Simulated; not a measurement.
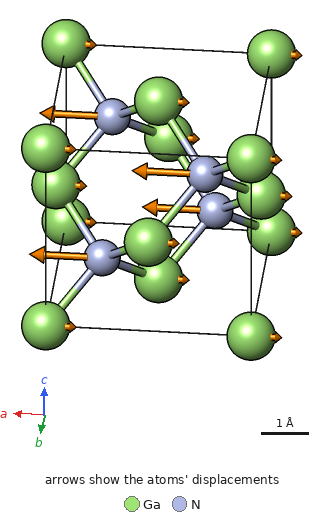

The lowest optical mode of a crystal of GaN relaxed at 2 GPa, space group F-43m (No. 216), at the zone centre. The orange arrows are the displacements of the atoms (eigenvector over the root of the mass), of arbitrary overall length and sign. The picture is a ball-and-stick view of the conventional cell (4 times the calculation's cell), seen from a free direction. Lengths and directions refer to the drawn axes.

All numbers below come from DFT PBEsol, scalar-relativistic, plane waves, PAW. Settings: plane-wave cutoff 420 eV; k-point mesh 10 × 10 × 10; occupations fixed; target pressure 2 GPa; no spin polarisation.

Frequencies are those without the non-analytic (LO–TO) term.

> Is the structure stable against all modes at this point?

Yes: this softest mode has a real frequency, and so have all others here. That speaks for this wave vector alone: the rest of the zone isn't judged here. This is the T₂ mode (triply degenerate; one member of the set is drawn) at 67.6 meV, the only optical level, infrared- and Raman-active by symmetry. The N sublattice moves against the Ga sublattice, along a; the kinetic energy is shared as N 83 %, Ga 17 %. Its infrared intensity is 42 (D/Å)²/amu for the set. The value is the transverse one; the longitudinal partner lies at 720 cm⁻¹.

The PBEsol phonon run behind this took 1.7 min (wall time) on one thread of Intel Xeon at 2.5 GHz (Skylake/Cascade Lake), with a peak memory of 0.56 GiB. The command was `dft run input.yaml --threads 1 --pin off --max-ram 3072MiB --backend cpu --events-out ev --progress --plain --runs-dir out`. The host was shared, and the program was a development build.
